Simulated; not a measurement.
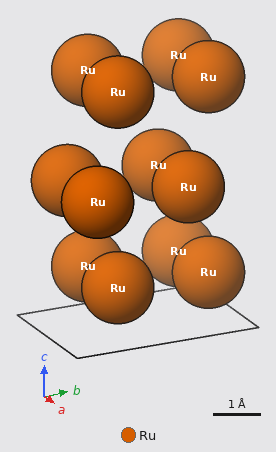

A slab of composition Ru (cut from the P6_3/mmc phase), before the constrained relaxation. Style: spheres-only. Shown: the 2 × 2 repeat of the cell, outlined in the plane, without the vacuum, slightly off an axis.

Case: clean slab, lower half held. The slab is the (0 0 1) face of Ru. 1 atoms are held fixed.

Theory: DFT PBEsol, scalar-relativistic, plane waves, PAW.

Input file:
```yaml
crystal:
  lattice:
    - [2.6895239996, 0.0, 0.0]
    - [-1.3447619998, 2.3291961078, 0.0]
    - [0.0, 0.0, 21.2519209491]
  atoms:
    - { symbol: Ru, position: [0.3333333333, 0.6666666667, 0.3999638442] }
    - { symbol: Ru, position: [0.6666666667, 0.3333333333, 0.5] }
    - { symbol: Ru, position: [0.3333333333, 0.6666666667, 0.6000361558] }
basis:
  ecutwfc: 420
kpoints:
  mp_grid: { grid: [12, 12, 1] }
hamiltonian:
  xc: pbesol
scf:
  occupations: { method: gaussian, width: 0.1 }
output:
  forces: true
  eigenvalues: true
  write_density: true
  write_potential: true
  elf: true
  volumetric_format: npy
relax:
  adjacent_minimum: "off"
  f_tol: 0.03
  max_steps: 70
  constraints: [{ sites: [0] }]
efield:
  axis: 3
  dipole_correction: true
  ramp_width: 0.04
```

Run as
```bash
dft run input.yaml --threads 2 --pin off --max-ram 5120MiB --backend cpu --events-out ev --progress --plain --runs-dir out
```

Where does the constrained relaxation end?

Answer. After 3 geometry steps the energy has fallen by 77.9 meV per cell of the calculation. The largest force component goes from 1 to 0.00066 eV/Å. Ru3 moves most: 0.15 Å along the normal (−c). The cell doesn't change. Near-neighbour distances that change, for instance: Ru1–Ru2 2.633 → 2.573 Å.

The end point in the same view:

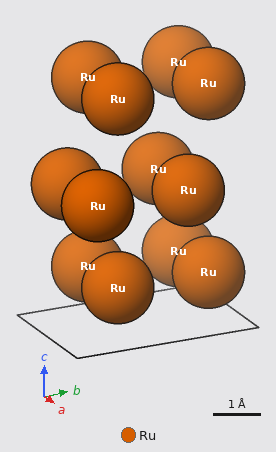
